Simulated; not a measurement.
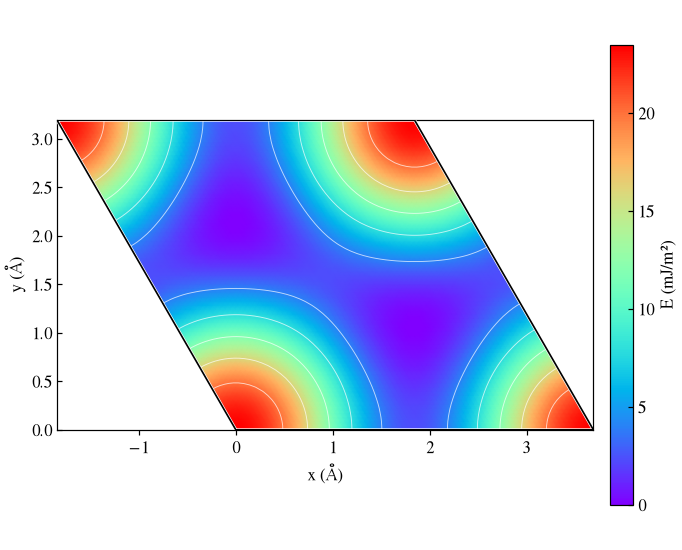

A bilayer of two YCl sheets, the upper one turned by 180 degrees about the normal (8 atoms in the cell). 
- The upper layer of a bilayer is slid over the lower one; relaxed at each slide: nothing; the origin of the map has Cl5 above Cl4; the distance between the facing planes is held at 3.56 Å.
- Places are given modulo a cell vector. The map is drawn in real space over the plane of the slide.
- The scan uses a 6 × 6 grid; 7 points were computed and 29 follow by symmetry.
- Energies: mJ/m², counted from the lowest grid point.
- At a held distance the lowest stacking need not be the one that binds best once the distance relaxes.
- Computed with DFT PBE+D3(BJ), scalar-relativistic, plane waves, PAW. Settings: cutoff 420 eV, k-mesh 9×9×1, gaussian smearing 0.1 eV, no spin polarisation.

The picture shows a smooth colour map with a few white contour lines, the outline of one cell of the plane. Between grid points the surface is interpolated.

The lowest grid point is at (2/6, 4/6) of the cell vectors; the map holds 2 wells of about this depth. The highest grid point, (0/6, 0/6) of the cell vectors, lies 23.5 mJ/m² above the lowest. On the interpolated surface the easiest way out of the lowest well to a well of about the same depth near (4/6, 2/6) of the cell vectors passes a barrier of about 2.3 mJ/m². Facing atoms of the upper layer at the lowest point: Cl above Y of a deeper plane, the Y behind them above Cl; at the highest: Cl above Cl, the Y behind them above Y.

The upper layer is now not turned; all else is set up alike.

### What does this change do to the map?

The equal wells of the first map split: (4/6, 2/6) of the cell vectors is now the lowest, and (2/6, 4/6) of the cell vectors lies 1.2 mJ/m² higher. The span from the lowest to the highest grid point grows from 23.5 to 24.6 mJ/m². The easiest pass out of the lowest well goes from about 2.3 to about 3 mJ/m² on the interpolated surfaces. In the new map: facing atoms of the upper layer at the lowest point: Cl above Y of a deeper plane, the Y behind them above Cl; at the highest: Cl above Cl, the Y behind them above Y.

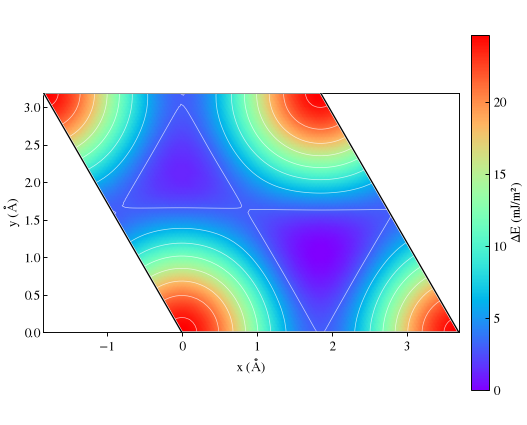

The map after the change, on a colour scale of its own. The picture shows a smooth colour map with a few white contour lines, the outline of one cell of the plane. Between grid points the surface is interpolated.

Of two timed runs behind this (inputs of 8 atoms), the shorter took 5 min of wall time and the longer 7 min, on one thread of Arm Neoverse V1 or Intel Xeon Platinum 8259CL (Skylake/Cascade Lake). Launch command: `dft run input.yaml --threads 1 --pin off --max-ram 3072MiB --backend cpu --events-out ev --progress --plain --runs-dir out`. The hosts were shared with other jobs. The program was a development build.
